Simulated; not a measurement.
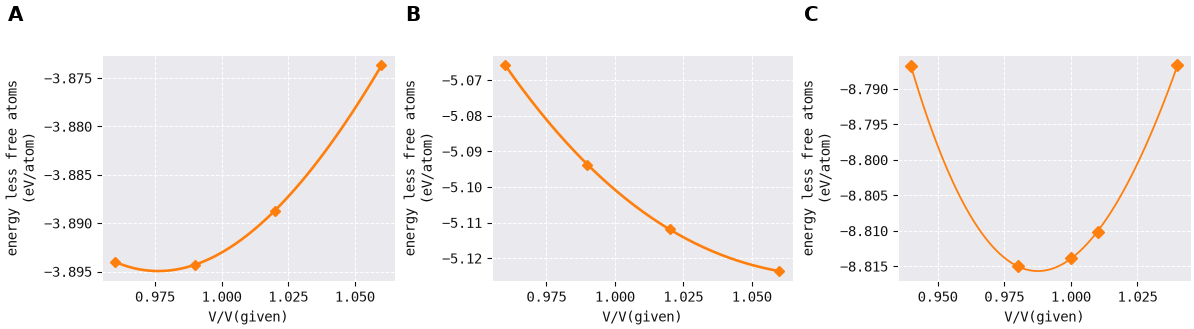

Each panel shows the energy less free atoms against V/V(given) for one of these solids: HfRh₃, Pm-3m (No. 221), 15.0 Å³/atom; O, P6_3/mmc (No. 194), 9.3 Å³/atom; SrGaGeH, P3m1 (No. 156), 19.2 Å³/atom.

Computed with an electronic-structure code: periodic Kohn-Sham DFT of a crystal at fixed atoms, scaled to the stated factor times the given cell; pressure positive in compression, energy less spherical unpolarised free atoms. Level: PBEsol.

Question: Which panel belongs to which solid?

Answer: A is SrGaGeH (energy less free atoms from −3.8943 eV/atom to −3.8737 eV/atom); B is O (energy less free atoms from −5.1236 eV/atom to −5.0659 eV/atom); C is HfRh₃ (energy less free atoms from −8.8150 eV/atom to −8.7867 eV/atom, V0 14.77 Å³/atom, B0 246 GPa).

For HfRh₃, limits of the calculation: no spin-orbit coupling on heavy atoms.

For O, limits of the calculation: a lower magnetic state may exist; the volumes run don't bracket the minimum of the energy, so any equilibrium value is extrapolated; shape and atomic fractions are frozen while scaling, which makes layered, chain and framework solids too stiff.

For SrGaGeH, limits of the calculation: small gap, it may come from the mesh; shape and atomic fractions are frozen while scaling, which makes layered, chain and framework solids too stiff.

Run times: 13 timed runs behind this (inputs of 4 atoms) needed 80 s to 3.6 min of wall time each (median 1.9 min), on one thread of Arm Neoverse V1 or Arm Neoverse V2. Launch command: `dft run input.yaml --threads 1 --pin off --max-ram 4096MiB --backend cpu --events-out ev --progress --plain --runs-dir out`. The hosts were shared, so the times are rough. The program was a development build.
